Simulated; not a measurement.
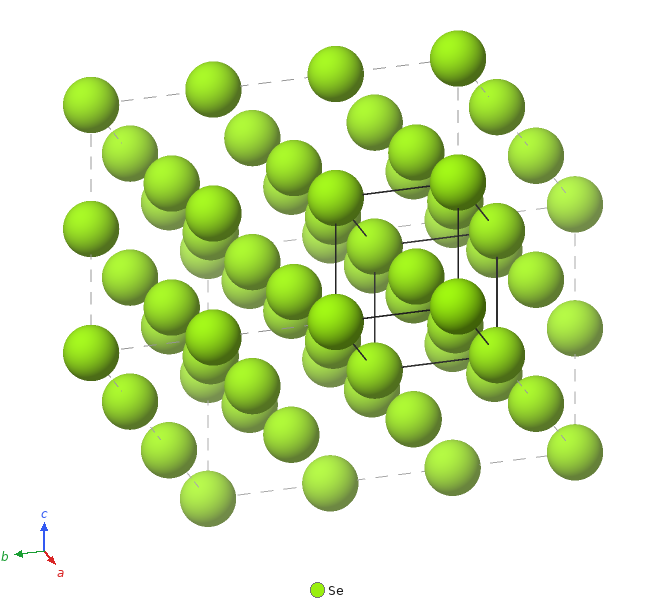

View from a general direction, drawn as a spheres-only model. The solid frame is a single conventional unit cell within a 3×3×2 block. Cell: a = 3.237 Å, b = 3.237 Å, c = 3.407 Å, α = 90.00°, β = 90.00°, γ = 90.00°.

- The element is selenium.
- The lattice is body-centred tetragonal and the space group I4/mmm (No. 139).
- The cell holds two atoms.

It goes back to a structure listed in the Materials Project. The cell was then strained or its atoms displaced on purpose. It was run through an electronic-structure code as a DFT input.

At this level of theory the cell isn't at rest (compressed, at 9 GPa), so its distances can differ from those at equilibrium, the more so the softer the solid.

Run time: the PBE+D3(BJ) single point behind this took 5.6 s of wall time on one thread (processor not recorded). The program was a development build.
